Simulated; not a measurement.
System: ZrCl$_{4}$.

Space group P2/c; not relaxed (largest force 0.3 eV/Å).

```xyz
10
Lattice="6.3610 0.0000 0.0000 0.0000 7.4070 0.0000 -2.0677 0.0000 5.9044" Properties=species:S:1:pos:R:3 pbc="T T T"
Zr   -0.5169    1.2155    1.4761
Zr   -1.5508    6.1915    4.4283
Cl   -0.6237    0.7970    5.8914
Cl    3.8831    0.7970    2.9652
Cl    4.9170    6.6100    0.0130
Cl    0.4102    6.6100    2.9392
Cl    4.6953    2.6880    0.1210
Cl    0.6319    2.6880    2.8312
Cl   -0.4020    4.7190    5.7834
Cl    3.6614    4.7190    3.0732
```

Level of theory: DFT r2SCAN, scalar-relativistic, plane waves, PAW.

### Which states lie at the band edges, or at the Fermi level if it is a metal?

It is gapped, with a Kohn–Sham gap of 4.1 eV on the k-point mesh. The top of the valence band: Cl 3p (over 95 %) by Löwdin projection on a minimal orbital set; in space Cl over 95 % and Zr little. The bottom of the conduction band: Zr 4d (80 %) and Cl 3p (20 %) by Löwdin projection on a minimal orbital set; in space Zr about 50 % and Cl about 50 %. The two measures disagree here: the projection uses a minimal set of atomic orbitals, while the spatial cells share out diffuse density by volume.

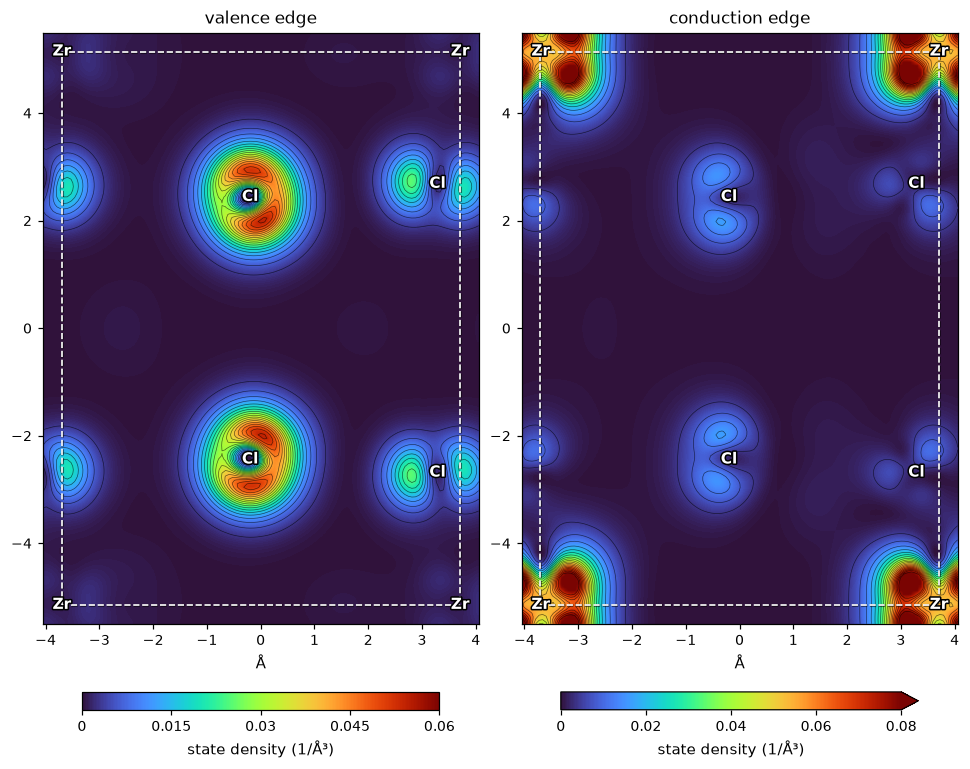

Computed densities of these states (windows −0.6 to 0.0 eV and +4.0 to +4.7 eV about the valence-band maximum) on the (101) plane of the conventional cell.

In a PAW calculation such maps are meaningful between the atoms, not at the nuclei.

Of two timed runs behind this (inputs of 10 atoms), the shorter took 84 s of wall time and the longer 2.1 min, on 2 threads of Arm Neoverse N1. Launch command: `dft run input.yaml --threads 2 --pin off --max-ram 4096MiB --backend cpu --events-out ev --progress --plain --runs-dir out`. The hosts were shared, and the program was a development build.
